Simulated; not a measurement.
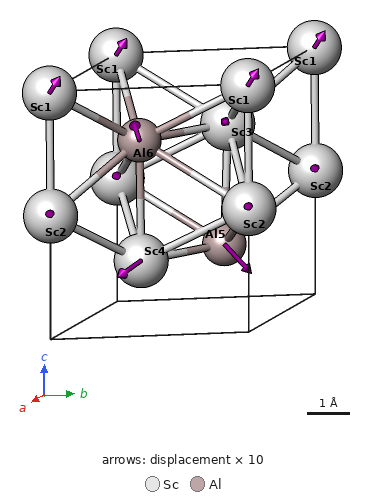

This is a relaxation of a crystal of Sc2Al (set up in P1). The starting structure is drawn; purple arrows show the displacements, 10 times their true length.

The picture is a ball-and-stick view of the cell of the calculation, seen slightly off an axis.

Case: all atoms moved at random, sigma 0.05 Å for each component; relaxed back.

The calculation used DFT PBEsol, scalar-relativistic, plane waves, PAW.

Input
```yaml
crystal:
  lattice:
    - [4.8508989717, 0.0, 0.0]
    - [-2.4254494858, 4.2010017407, 0.0]
    - [0.0, 0.0, 6.0854513202]
  atoms:
    - { symbol: Sc, position: [-0.0059766578, -0.0072194335, -0.0077029651] }
    - { symbol: Sc, position: [-0.004142985, -0.000652885, 0.4969301311] }
    - { symbol: Sc, position: [0.3392300966, 0.6718756847, 0.7494764856] }
    - { symbol: Sc, position: [0.6517349573, 0.3405539871, 0.2539795764] }
    - { symbol: Al, position: [0.3323415832, 0.652328394, 0.2627834081] }
    - { symbol: Al, position: [0.6868130057, 0.3431142526, 0.744533364] }
basis:
  ecutwfc: 420
kpoints:
  mp_grid: { grid: [12, 12, 6] }
hamiltonian:
  xc: pbesol
scf:
  occupations: { method: gaussian, width: 0.15 }
output:
  forces: true
  stress: true
  eigenvalues: true
relax:
  adjacent_minimum: "off"
  f_tol: 0.01
  max_steps: 80
```

Run as
```bash
dft run input.yaml --threads 2 --pin off --max-ram 5120MiB --backend cpu --events-out ev --progress --plain --runs-dir out
```

Question: What happened in the run?

Answer: The atom that moves furthest is Al5 (0.10 Å along [0 1 −1]). By element the largest moves are Al 0.10 Å, Sc 0.10 Å. The cell doesn't change. Some distances before and after: Sc4–Al5 2.652 → 2.800 Å, Sc1–Sc4 3.308 → 3.185 Å, Sc1–Al5 3.293 → 3.190 Å, Sc2–Al5 3.092 → 3.187 Å. The space group (tolerance 0.01 Å) goes from P1 (No. 1) to P6_3/mmc (No. 194). Over 2 accepted moves (3 points after the start) the energy falls by 20.6 meV per atom. Largest force component: 0.89 eV/Å at the start, 0.0085 eV/Å at the end. 1 step only repeated the SCF at the same geometry.

The PBEsol relaxation behind this (6 atoms in its input) took 4.8 min (wall time) on 2 threads of Arm Neoverse V2, with a peak memory of 1.4 GiB. The host was shared, so the time is rough. The program was a development build.
